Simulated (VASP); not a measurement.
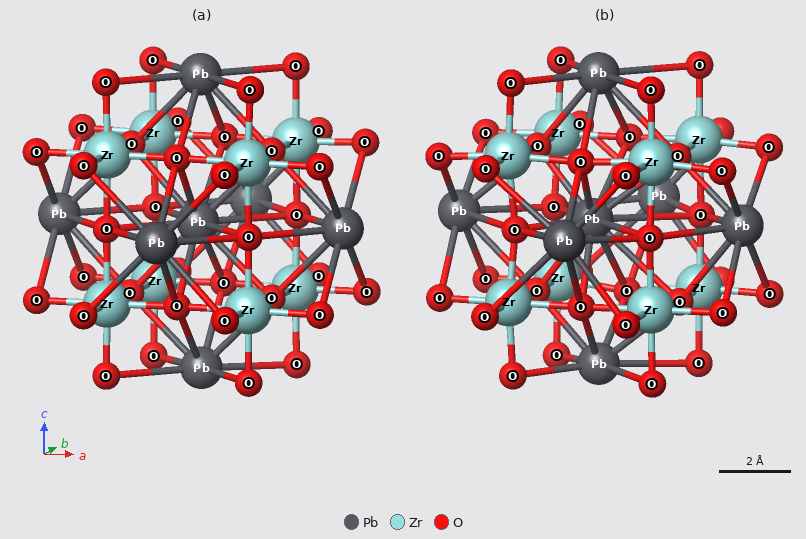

The structure of solid ZrPbO₃ (set up in P1) before (left) and after (right) a relaxation, at one scale.

The picture is a ball-and-stick view of the atoms within 5.8 Å of the atom that moves most (axes of the cell of the calculation), seen slightly off an axis.

The run lets the atoms move in a fixed cell.

Method: Kohn-Sham DFT of a periodic cell, PBE, VASP PAW PBE potentials, recommended (VASP).

The input:
```
SYSTEM = ZrPbO3
PREC     = Accurate       ! precision mode
ENCUT    = 450            ! plane-wave cutoff, eV
EDIFF    = 1E-5           ! SCF threshold, eV
ISMEAR   = 0              ! smearing method
SIGMA    = 0.05           ! smearing width, eV
LREAL    = Auto         
LASPH    = .True.         ! aspherical terms in the spheres
NELM     = 60             ! most SCF steps
ALGO     = Normal         ! electronic algorithm
ISIF     = 2              ! what is computed and relaxed
LWAVE    = .False.        ! write WAVECAR
LCHARG   = .False.        ! write CHGCAR
GGA      = PE             ! functional
IBRION   = 2              ! ionic algorithm
NSW      = 15             ! ionic steps
EDIFFG   = -0.01          ! ionic threshold
NSIM     = 16           
LUSENCCL = .False.
```

Command:
```bash
cat potpaw_PBE.64/Pb_d/POTCAR potpaw_PBE.64/Zr_sv/POTCAR potpaw_PBE.64/O/POTCAR > POTCAR
mpirun -np 1 vasp_std > vasp.out
```

**Summarise the run.**

The relaxation stopped without meeting its thresholds, so the last structure isn't shown to be converged. The atom that moves furthest is a Pb atom (0.27 Å along [−3 −2 1]). Largest moves by element: Pb 0.27 Å, O 0.24 Å, Zr 0.12 Å. The cell doesn't change. Some distances before and after: O–Pb 2.881 → 2.464 Å, O–Pb 3.012 → 3.401 Å, O–Pb 2.904 → 2.597 Å, O–Pb 3.000 → 3.303 Å. Bond angles that change, for instance: O–Zr–O 87.7° → 99.5°, Zr–O–Zr 178.2° → 167.8°, Zr–O–Zr 177.1° → 167.2°. The space group stays P1 (No. 1). The energy falls by 0.842 eV per cell of the calculation in 14 geometry steps. The largest force component goes from 1.5 to 1.3 eV/Å. It ran on 1 × NVIDIA H100 80GB with 1 thread of AMD EPYC 7R13 Processor (Zen 3), with other jobs on the host.

Timing: the PBE relaxation behind this (60 atoms in its input) lasted 13 min of wall time on one NVIDIA H100 GPU, with one MPI rank of AMD EPYC 7R13 (Zen 3). The machine was shared with other jobs.
